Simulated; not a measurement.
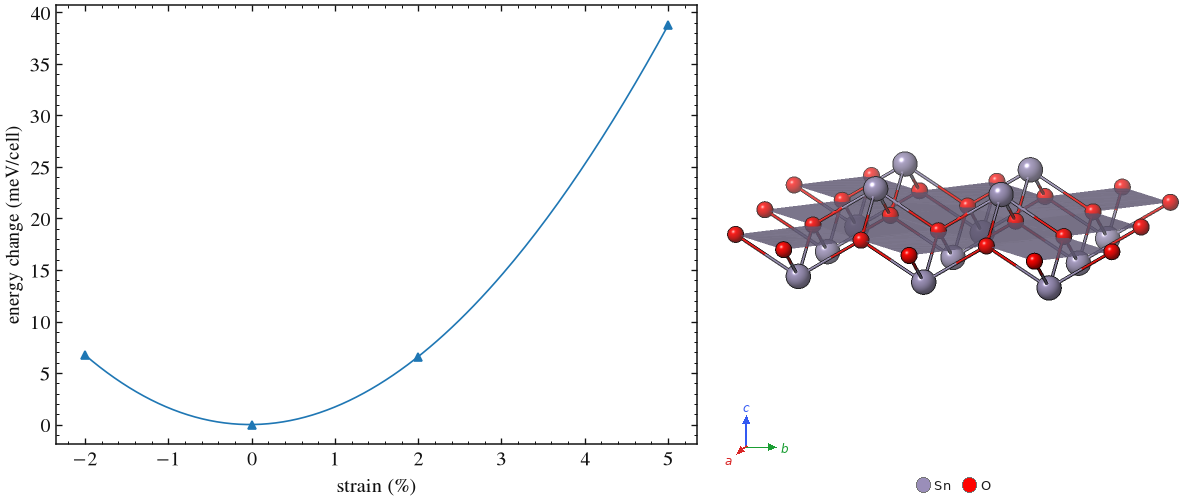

The picture above shows the energy change against strain for SnO (a slab or sheet, periodic in two directions). The slab (repeated in the plane, vacuum cut away) is drawn beside the plot.

Starting cell:
```yaml
crystal:
  lattice:
    - [3.82070, 0.00000, 0.00000]
    - [0.00000, 3.82070, 0.00000]
    - [0.00000, 0.00000, 30.63440]
  atoms:
    - { symbol: Sn, position: [0.99985, 0.99985, 0.46142] }
    - { symbol: O, position: [0.99985, 0.49985, 0.50000] }
    - { symbol: O, position: [0.49985, 0.99985, 0.50000] }
    - { symbol: Sn, position: [0.49985, 0.49985, 0.53858] }
```

Computed with an electronic-structure code: a free-standing sheet under strain in its plane, atoms relaxed at each strain, energy counts from the given unstrained cell, the sheet is isolated along c, plane waves with PAW datasets, Γ-centred k mesh. Level: PBE with D3(BJ), no spin polarisation.

| setting | value |
| --- | --- |
| wave cutoff | 420 eV |
| k mesh | 6×6×1 |
| occupations | Gaussian |
| smearing width | 0.02 eV |
| boundary | isolated |
| strain kind | along y |

Is the starting structure at a minimum along this coordinate?

Answer. Yes: the energy rises on both sides of the starting structure, which is therefore a minimum along this path.

Limits of the calculation: structure snapped to symmetry; xc potential rough in thin density.

Wall-clock times with 4 atoms in the input: PBE+D3(BJ) relaxation (3 runs), 12 to 14 s each on 2 threads of AMD EPYC 9R45 (Zen 5); PBE+D3(BJ) cell relaxation, 35 s on 2 threads of Intel Xeon 6975P-C (Granite Rapids). Each time covers all that its run computed. The hosts were shared with other jobs. The program was a development build.
